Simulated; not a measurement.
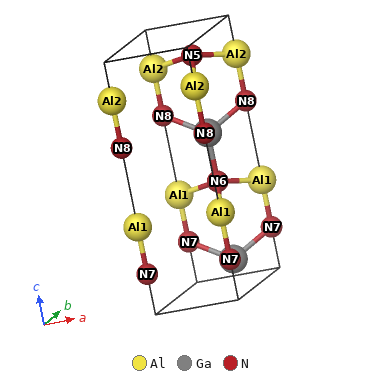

Four computed energy maps of cells of AlGaN₂. The picture above is the structure of the first map.

Map 1

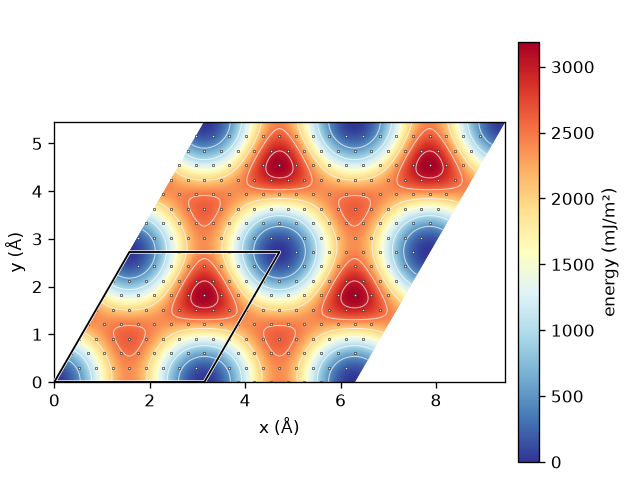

AlGaN₂ (P3m1, No. 156; 8 atoms in the cell). Gamma surface: rigid slide across a plane, one fault a cell; the plane is (0 0 1) of the conventional cell, and the faces at the cut hold N and Ga. Places are given modulo a cell vector. The map is drawn in real space over the plane of the slide. Nothing is relaxed (rigid halves, spacing across the cut fixed). Grid: 9 × 9 points; 19 points were computed and 62 follow by symmetry. Energies are in mJ/m², from the lowest grid point. Method: DFT PBEsol, scalar-relativistic, plane waves, PAW. Settings: cutoff 520 eV, k-mesh 8×8×3 in the order of the run's cell vectors, gaussian smearing 0.05 eV, no spin polarisation.

In the figure: a smooth colour map with a few white contour lines, dots at the grid points, the outline of one cell of the 2 × 2 shown. Between grid points the surface is interpolated.

Map 2

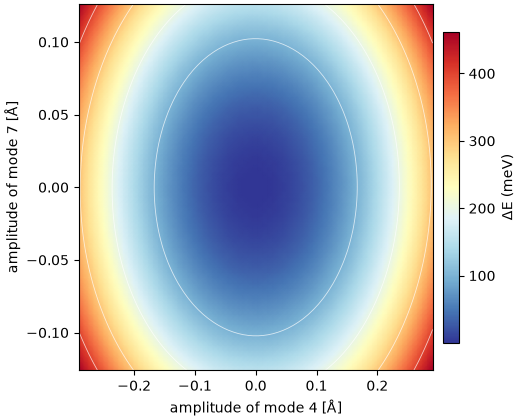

AlGaN₂ (P3m1, No. 156; 4 atoms in the cell). 
- The energy is mapped over two normal modes frozen in (zone-centre modes of the 4-atom cell of this scan).
- The first coordinate is: amplitude of mode 4 (181 cm⁻¹), largest displacement; the second: amplitude of mode 7 (562 cm⁻¹), largest displacement.
- Nothing is relaxed (the cell and all other modes fixed).
- The grid has 7 × 7 points; 25 points were computed and 24 follow by symmetry.
- Points are written as (first, second).
- All energies are given in meV per cell relative to the lowest grid point.
- Level of theory: DFT PBEsol, scalar-relativistic, plane waves, PAW. Settings: cutoff 520 eV, k-mesh 9×9×6 in the order of the run's cell vectors, gaussian smearing 0.05 eV, no spin polarisation.

In the figure: a smooth colour map with a few white contour lines. Between grid points the surface is interpolated.

Map 3

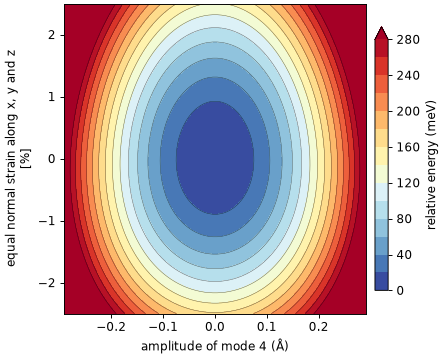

AlGaN2 (P3m1, No. 156; 4 atoms in the cell). 
- The energy is mapped over a normal mode and a strain (zone-centre modes of the 4-atom cell of this scan) (x along [1 0 0], y along [1 2 0], z along [0 0 1] of the conventional cell).
- First axis: amplitude of mode 4 (181 cm⁻¹), largest displacement in the unstrained cell. Second axis: equal normal strain along x, y and z.
- Nothing is relaxed (the pattern is fixed in fractional coordinates).
- The grid has 7 × 7 points; 28 points were computed and 21 follow by symmetry.
- Points are written as (first, second).
- All energies are given in meV per cell relative to the lowest grid point.
- Method: DFT PBEsol, scalar-relativistic, plane waves, PAW. Settings: cutoff 520 eV, k-mesh 9×9×6 in the order of the run's cell vectors, gaussian smearing 0.05 eV, no spin polarisation.

The picture shows filled contours, one colour for all values above the top of the scale. Between grid points the surface is interpolated.

Map 4

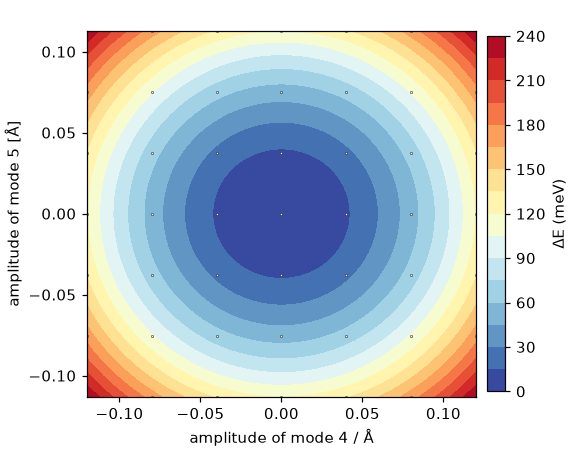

AlGaN₂ (P3m1, No. 156; 8 atoms in the cell). The energy is mapped over two normal modes frozen in (zone-centre modes of the 8-atom cell of this scan, which folds in the wave vector (0, 1/2, 1/2) of the primitive cell). The first coordinate is: amplitude of mode 4 (172 cm⁻¹), largest displacement; the second: amplitude of mode 5 (177 cm⁻¹), largest displacement. Nothing is relaxed (the cell and all other modes fixed). Grid: 7 × 7 points; 16 points were computed and 33 follow by symmetry. Points are written as (first, second). Energies: meV per cell, counted from the lowest grid point. Level of theory: DFT PBEsol, scalar-relativistic, plane waves, PAW. Settings: cutoff 520 eV, k-mesh 8×8×8, gaussian smearing 0.05 eV, no spin polarisation.

In the figure: filled contours, dots at the grid points. Between grid points the surface is interpolated.

### What does each map show?

Map 1: The lowest grid point is at (0/9, 0/9) of the cell vectors. No other kind of well shows on this grid. The highest grid point, (6/9, 6/9) of the cell vectors, lies 3188 mJ/m² above the lowest. On the interpolated surface the easiest way out of the lowest well to its copy in the next cell or period passes a barrier of about 2400 mJ/m². The gap on the k-mesh is 2.8 eV at the lowest point and runs from 1.7 to 2.8 eV over the map.
Map 2: The lowest grid point is at (0.000 Å, 0.000 Å). No other kind of well shows on this grid. The highest grid point, (−0.291 Å, 0.126 Å), lies 462 meV above the lowest. The gap on the k-mesh is 2.8 eV at the lowest point and runs from 2.3 to 2.8 eV over the map.
Map 3: The lowest grid point is at (0.000 Å, 0.00 %). It is the only kind of minimum in the scanned range. The highest grid point, (−0.291 Å, 2.50 %), lies 464 meV above the lowest. The gap on the k-mesh is 2.8 eV at the lowest point and runs from 1.9 to 3.4 eV over the map.
Map 4: The lowest grid point is at (0.00 Å, 0.000 Å). It is the only kind of minimum in the scanned range. The highest grid point, (−0.12 Å, −0.113 Å), lies 239 meV above the lowest. The gap on the k-mesh is 2.8 eV at the lowest point and runs from 2.7 to 2.8 eV over the map.

### Maps 1, 2, 3, 4 start from a relaxed reference structure. Do they show a way to lower its energy?

No. In each of them the reference is the lowest point, within the accuracy of the grid, so it is stable against the distortions scanned (other distortions weren't tried).

PAW datasets: the set soft_1.

Time and hardware: 4 timed runs behind this (inputs of 4 to 8 atoms) took 8.7 to 22 min of wall time each, on 1 to 2 threads of AMD EPYC 7R43 (Zen 3) or Arm Neoverse N1. Launch command of the longest: `dft run input.yaml --threads 2 --pin off --max-ram 4096MiB --backend cpu --events-out ev --progress --plain --runs-dir out`. The hosts were shared, so the times are rough. The program was a development build.
